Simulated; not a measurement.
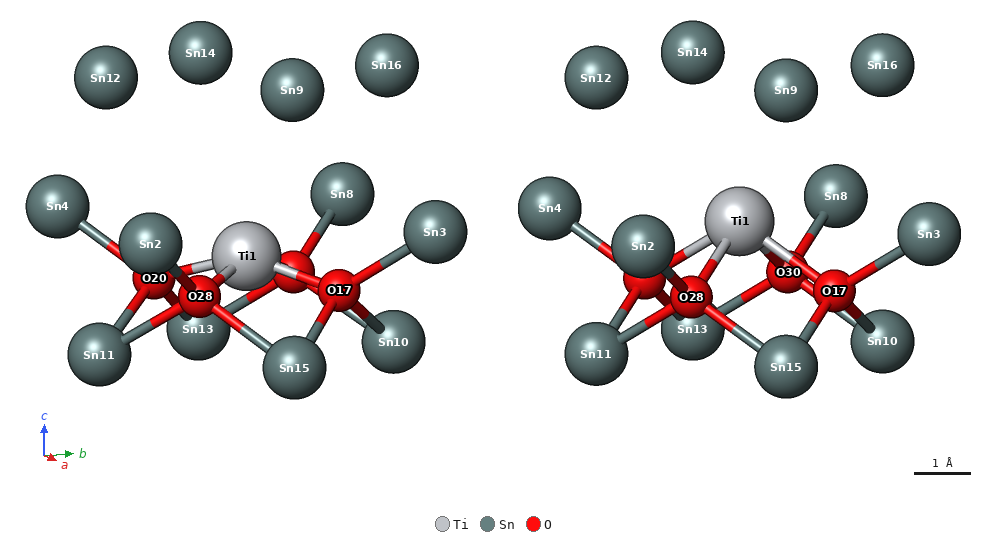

Two geometries of a defect cell of composition TiSn₁₅O₁₆, drawn at one scale. One is the start of a relaxation, the other its converged end. Style: ball-and-stick. Shown: the atoms within 4.2 Å of the atom that moves most (axes of the conventional cell (2 times the calculation's cell) (origin shifted)), slightly off an axis. Lengths and directions refer to the drawn axes.

Theory: DFT PBE, scalar-relativistic, plane waves, PAW. (plane-wave cutoff 420 eV; k-point mesh 3 × 3 × 3; occupations gaussian; smearing width 0.02 eV; collinear spin; atoms relaxed in a fixed cell; force threshold 0.025 eV/Å; at most 45 steps)

Q: Which geometry has the lower energy?

A: The left one is the relaxed one. Case: Ti on a Sn site (c), charge +0, atoms relaxed at the host's cell. The energy falls by 1.394 eV per cell of the calculation in 8 geometry steps. The largest force component goes from 3.2 to 0.0048 eV/Å. Ti1 moves most: 0.64 Å along −c. By element the largest moves are Ti 0.64 Å, Sn 0.08 Å, O 0.05 Å. The lattice vectors keep their values. Near-neighbour distances that change, for instance: Ti1–O17 2.255 → 1.955 Å, Sn10–O17 2.255 → 2.311 Å, Sn2–O28 2.255 → 2.298 Å. Among the angles between lasting bonds that change: O17–Ti1–O20 118.1° → 149.4°, Ti1–O28–Sn2 118.1° → 133.5°, O17–Ti1–O28 74.7° → 86.0°. The program noted that the starting moments weren't kept. Cost: 5.8 min on 4 threads of Intel(R) Xeon(R) 6975P-C (Granite Rapids) (shared host), peak memory 3 GiB.
